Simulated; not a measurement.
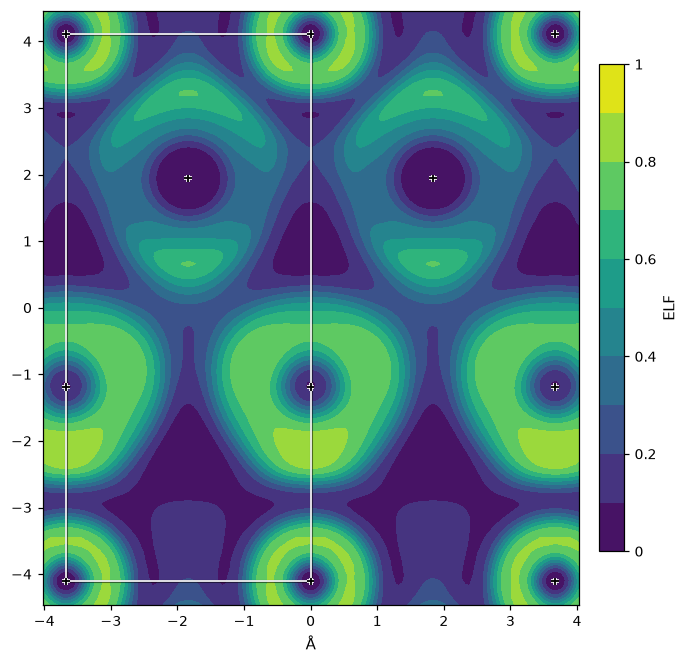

The ELF on a plane through atoms (crosses mark nuclei in the plane).

Method: DFT PBE, scalar-relativistic, plane waves, PAW.

Candidates:
A. CdAs$_{2}$, a = 8.14 Å, b = 8.14 Å, c = 4.76 Å, α = 90.00°, β = 90.00°, γ = 90.00°. Space group I4₁22; a cell that goes back to a database of computed crystals (as listed there, or changed since), not necessarily the ambient phase.
B. ZrGeSe, a = 3.67 Å, b = 3.67 Å, c = 8.22 Å, α = 90.00°, β = 90.00°, γ = 90.00°. Space group P4/nmm; computed pressure about 6 GPa in this cell.

Q: Which candidate gave the map?

A: Candidate B: ZrGeSe on the (010) plane of the conventional cell, which holds Zr, Ge and Se. Zr–Ge (2.84 Å): the ELF peaks at about 0.60 in the valence shell of Ge, 1.2 Å from its nucleus, and is about 0.40 at the midpoint. Zr–Se (2.92 Å): the ELF is about 0.40 at the midpoint.

Run times: of two timed runs behind this (PBE cell relaxation; inputs of 6 atoms), the shorter needed 78 s of wall time and the longer 89 s, on 4 threads of Intel Xeon at 2.7 GHz. The hosts were shared with other jobs. The program was a development build.
